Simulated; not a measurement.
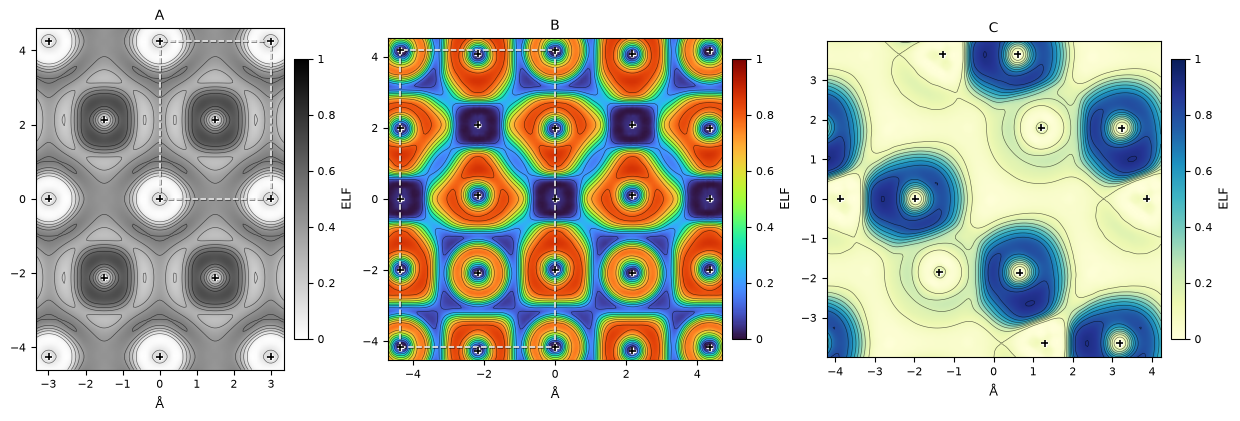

The ELF of 3 systems, each on a plane through atoms (crosses mark nuclei in the plane).

Method: DFT PBEsol, scalar-relativistic, plane waves, PAW.

System 1: AlGa$_{3}$N$_{4}$, the (111) plane of the conventional cell. Space group Cm; a structure from a database of computed crystals, not necessarily the ambient phase; changed on purpose from its base cell (all Ga atoms moved -0.100 Å, as atom 2 along Cartesian [1 -1 0]); not relaxed (largest force 1.7 eV/Å).

```cif
data_structure
_symmetry_space_group_name_H-M 'P 1'
_symmetry_Int_Tables_number 1
_cell_length_a 6.3182
_cell_length_b 6.3182
_cell_length_c 4.4676
_cell_angle_alpha 90.000
_cell_angle_beta 90.000
_cell_angle_gamma 90.000
_cell_volume 178.35
loop_
_atom_site_label
_atom_site_type_symbol
_atom_site_fract_x
_atom_site_fract_y
_atom_site_fract_z
_atom_site_occupancy
Al1 Al 0.00000 0.00000 0.00000 1
Al2 Al 0.50000 0.50000 0.00000 1
Ga1 Ga 0.48417 0.00000 0.00000 1
Ga2 Ga 0.98417 0.50000 0.00000 1
Ga3 Ga 0.23417 0.25000 0.50000 1
Ga4 Ga 0.73417 0.75000 0.50000 1
Ga5 Ga 0.73417 0.25000 0.50000 1
Ga6 Ga 0.23417 0.75000 0.50000 1
N1 N 0.50000 0.25503 0.24497 1
N2 N 0.00000 0.75503 0.24497 1
N3 N 0.75503 0.00000 0.75503 1
N4 N 0.25503 0.50000 0.75503 1
N5 N 0.24497 0.00000 0.75503 1
N6 N 0.74497 0.50000 0.75503 1
N7 N 0.00000 0.24497 0.24497 1
N8 N 0.50000 0.74497 0.24497 1
```

System 2: ScAlN$_{2}$, the (010) plane of the conventional cell. Space group I4₁/amd; a cell that goes back to a database of computed crystals (as listed there, or changed since), not necessarily the ambient phase.

System 3: AlRu, the (101) plane of the conventional cell. Space group P4/mmm; changed on purpose from its base cell (strain +0.0100 x Voigt [1, 0, 0, 0, 0, 0], atoms carried along); computed pressure about −5 GPa in this cell; computed without spin polarisation.

```
Al Ru
1.0
     0.00000    2.99160    0.00000
     0.00000    0.00000    2.99160
     3.02152    0.00000    0.00000
Al Ru
1 1
Direct
  0.00000 0.00000 0.00000
  0.50000 0.50000 0.50000
```

Question: Match each panel to its system.

Answer: Panel A is system 3, AlRu: the plane holds Al and Ru. Al–Ru (2.60 Å): the ELF is about 0.40 at the midpoint. Panel B is system 2, ScAlN$_{2}$: the plane holds Sc, Al and N. Al–N (1.99 Å): the ELF peaks at about 0.85 in the valence shell of N, 0.7 Å from its nucleus, and is about 0.85 at the midpoint. Panel C is system 1, AlGa$_{3}$N$_{4}$: the plane holds Al, Ga and N. Al–N (1.90 Å): the ELF peaks at about 0.90 between the atoms: a shared but strongly polarised pair.

Wall time of the runs: PBEsol single point (2 runs, 2 to 8 atoms), 24 to 29 s each on 1 to 2 threads; PBEsol cell relaxation (8 atoms), 3.8 min on 2 threads. They ran on Intel Xeon at 2.5 GHz (Skylake/Cascade Lake). Launch command of the longest: `dft run input.yaml --threads 2 --pin off --max-ram 5120MiB --backend cpu --events-out ev --progress --plain --runs-dir out`. Each time covers all that its run computed. The hosts were shared with other jobs. The program was a development build.
